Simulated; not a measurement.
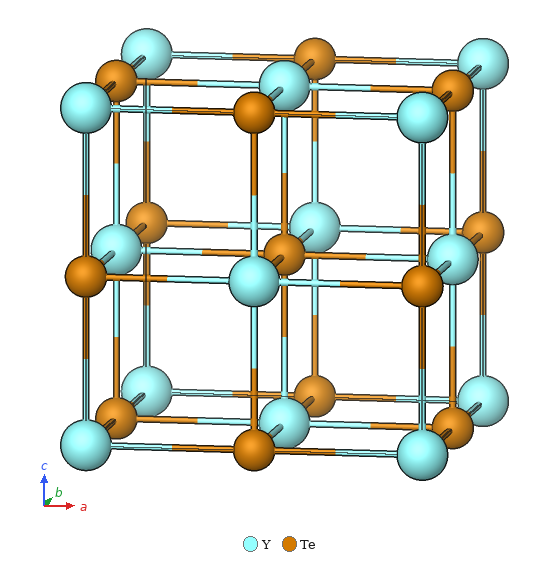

The image is a ball-and-stick drawing of a crystal, viewed slightly off an axis. Thin lines show the conventional unit cell, with boundary atoms drawn in all their periodic places. Cell: a = 6.08 Å, b = 6.08 Å, c = 6.08 Å, α = 90.00°, β = 90.00°, γ = 90.00°.

The model was built from a structure as deposited in the Crystallography Open Database. Earlier steps of the study, as a rule a relaxation of our own, may have changed the cell and positions, so they can lie some per cent off the listed ones. The program was used for an electronic-structure calculation on it.

What can be read from this drawing?

Answer. The stoichiometry is YTe. Space group: Fm-3m (No. 225). Lattice: face-centred cubic. This arrangement goes by the name rock salt (NaCl type). One cell contains 4 Y, 4 Te, 8 atoms in all. About every Y there are six Te in an octahedral arrangement at about 3.0 Å. Te is coordinated by six Y in an octahedral arrangement at about 3.0 Å. The bonds build a three-dimensional framework.

Electronic-structure method: unnamed code, DFT PBEsol, scalar-relativistic, plane waves, PAW. Parameters: a kinetic-energy cutoff of 420 eV, k-points about 0.15 Å⁻¹ apart, Gaussian smearing of 0.1 eV, no spin polarisation.

How large a gap does the method give, if there is one?

Answer. A metal: bands cross the Fermi level.

State the Bader charges by element.

Answer. Y +1.50 e; Te -1.50 e.

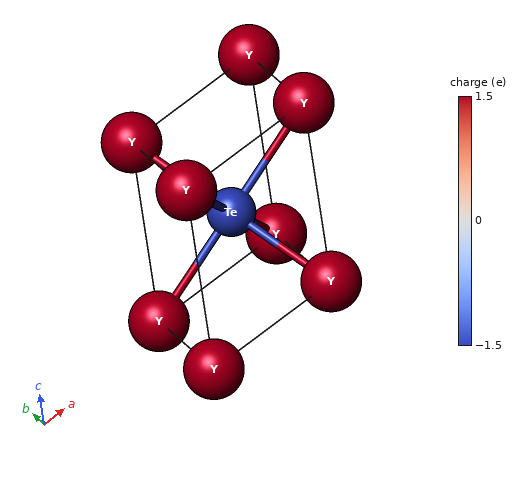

The atoms coloured by those charges. The run's cell of 2 atoms is drawn, so axes and origin can differ from the first picture.

Does the calculation find this structure at rest?

Answer. Yes. All forces vanish to within 0.01 eV/Å. The pressure is 0.0 GPa, close to zero.

Time and hardware: a run of the PBEsol single point behind this (2 atoms in its input) took 19 s (wall time) on one thread of Arm Neoverse V2, with a peak memory of 0.39 GiB. The command was `dft run input.yaml --threads 1 --pin off --max-ram 2560MiB --backend cpu --events-out ev --progress --plain --runs-dir out`. The host was shared, and the program was a development build.
